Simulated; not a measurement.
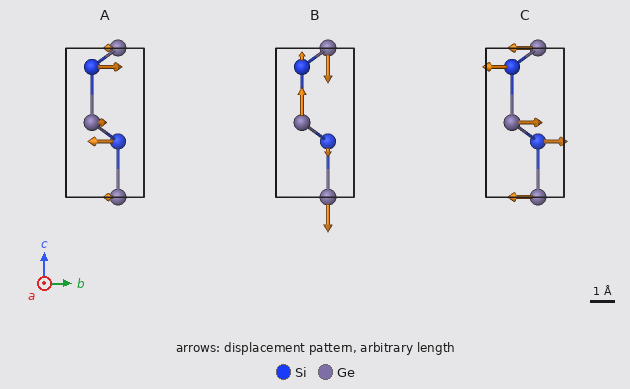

Three optical modes of a crystal of SiGe relaxed at 11 GPa at the zone centre, in no order (one member of each degenerate set). The orange arrows give the relative displacements of the atoms. The picture is a ball-and-stick view of the cell of the calculation, seen along the a axis.

The calculation used DFT PBEsol, scalar-relativistic, plane waves, PAW. (plane-wave cutoff 420 eV; k-point mesh 12 × 12 × 6; occupations gaussian; smearing width 0.01 eV; target pressure 11 GPa; no spin polarisation)

Frequencies are those without the non-analytic (LO–TO) term.

Q: Rank the modes by frequency, softest first.

A: C (45 cm⁻¹), B (252 cm⁻¹), A (445 cm⁻¹). C, E₂: All motion is along b; atoms of one kind move against one another, with no net shift of any sublattice; the Ge–Si bond lengths don't change to first order, so for these it is a bending, tilting or sliding motion; the kinetic energy is shared as Ge 73 %, Si 27 %. B, B₁: All motion is along c; atoms of one kind move against one another, with no net shift of any sublattice; the kinetic energy is shared as Ge 96 %, Si 4 %. A, E₂: All motion is along b; atoms of one kind move against one another, with no net shift of any sublattice; it stretches short Ge–Si bonds (2.31 Å); the kinetic energy is shared as Si 73 %, Ge 27 %.

The PBEsol phonon run behind this took 2.2 min on one thread of Intel Xeon Platinum 8488C (Sapphire Rapids), with a peak memory of 1.7 GiB. Launch command: `dft run input.yaml --threads 1 --pin off --max-ram 3072MiB --backend cpu --events-out ev --progress --plain --runs-dir out`. The host was shared with other jobs. The program was a development build.
